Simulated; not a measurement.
## Electronic structure of SiO2 in real space

The calculation's input:

```
crystal:
  lattice:
    - [4.508138421, -5.1273102223, 0.0]
    - [4.508138421, 5.1273102223, 0.0]
    - [0.0, 0.0, 8.9926986]
  atoms:
    - { symbol: Si, position: [0.30687689, 0.03930053, 0.90952002] }
    - { symbol: Si, position: [0.46069947, 0.19312311, 0.59047998] }
    - { symbol: Si, position: [0.03930053, 0.30687689, 0.09047998] }
    - { symbol: Si, position: [0.19312311, 0.46069947, 0.40952002] }
    - { symbol: Si, position: [0.96069947, 0.69312311, 0.90952002] }
    - { symbol: Si, position: [0.69312311, 0.96069947, 0.09047998] }
    - { symbol: Si, position: [0.80687689, 0.53930053, 0.59047998] }
    - { symbol: Si, position: [0.53930053, 0.80687689, 0.40952002] }
    - { symbol: O, position: [0.80781623, 0.80781623, 0.0] }
    - { symbol: O, position: [0.63209758, 0.86790242, 0.25] }
    - { symbol: O, position: [0.69218377, 0.69218377, 0.5] }
    - { symbol: O, position: [0.33314225, 0.66685775, 0.38700594] }
    - { symbol: O, position: [0.13209758, 0.36790242, 0.25] }
    - { symbol: O, position: [0.86790242, 0.63209758, 0.75] }
    - { symbol: O, position: [0.19218377, 0.19218377, 0.0] }
    - { symbol: O, position: [0.36790242, 0.13209758, 0.75] }
    - { symbol: O, position: [0.0, 0.5, 0.0] }
    - { symbol: O, position: [0.16685775, 0.83314225, 0.88700594] }
    - { symbol: O, position: [0.66685775, 0.33314225, 0.61299406] }
    - { symbol: O, position: [0.83314225, 0.16685775, 0.11299406] }
    - { symbol: O, position: [0.30781623, 0.30781623, 0.5] }
    - { symbol: O, position: [0.5, 0.0, 0.0] }
    - { symbol: O, position: [0.0, 0.5, 0.5] }
    - { symbol: O, position: [0.5, 0.0, 0.5] }
kpoints:
  mp_grid: { grid: [3, 3, 3] }
scf:
  occupations: { method: fermi_dirac, width: 0.02 }
hamiltonian:
  xc: r2scan
  pseudopotentials: { kind: paw }
output:
  forces: true
  stress: true
  populations: true
  efg: { quadrupole_moments_barn: { O: -0.02558 }, contact_densities: true }
  write_density: true
  write_potential: true
  elf: true
  volumetric_format: npy
```

Command:

```sh
dft run input.yaml --threads 1 --pin off --max-ram 2560MiB --backend cpu --events-out ev --progress --plain --runs-dir out
```

Below, planes, directions and counts refer to the conventional cell (a = 9.02 Å, b = 10.25 Å, c = 8.99 Å, α = 90.00°, β = 90.00°, γ = 90.00°).

Space group Cmce; a cell that goes back to a database of computed crystals (as listed there, or changed since), not necessarily the ambient phase.

These are results of DFT, r2SCAN, plane-wave PAW, default files, scalar-relativistic, not measurements.

The density is the valence pseudo-density of a PAW calculation; it isn't the true density close to the nuclei.

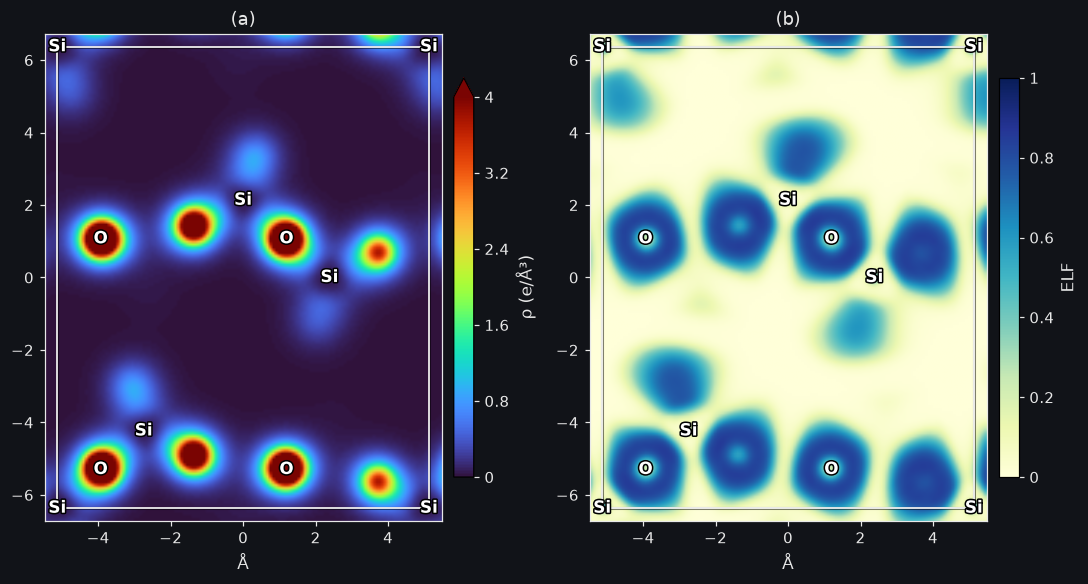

Figure 1. (a) valence charge density (pseudo); (b) electron localisation function on the (101) plane of the conventional cell.

Q: Describe what can be read from this map.

A: Atoms in the plane: Si and O. Atoms just off the plane (O, 0.3 Å away) can leave unmarked features too. Si–O (1.60 Å): ρ at the midpoint is about 1.3 e/Å³; the ELF peaks at about 0.85 between the atoms: a shared but strongly polarised pair. The density dies away to nearly zero in the voids. The ELF also peaks beside O, away from the bonds: lone-pair regions.

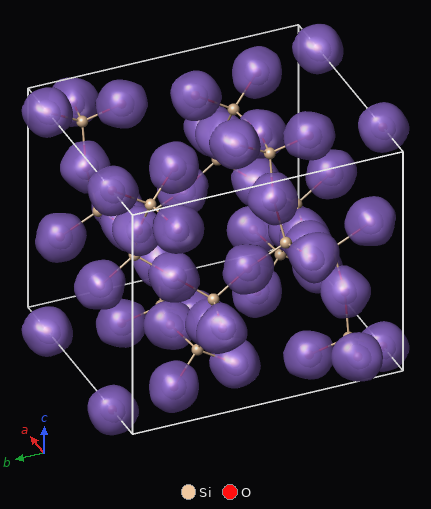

Figure 2. Isosurface of the electron localisation function at 0.75 (purple), seen at an oblique angle. Only the valence region is drawn (cores and ρ < 0.01 e/Å³ removed). Sticks mark near contacts.

Q: Where are the electrons localised?

A: At this value the surface marks out 32 regions on O in which the atom's valence shell and bonds are merged, counted in one cell of 48 atoms. Any copies at cell faces, edges or corners count once.

Q: Does the calculation give a band gap?

A: It is gapped, with a Kohn–Sham gap of 6.1 eV on the k-point mesh (the band edges may lie off the mesh, which would make the gap smaller).

Cost: the run behind this (24 atoms in its input) took 58 s on one thread of Arm Neoverse V2. The host was shared with other jobs. The program was a development build.
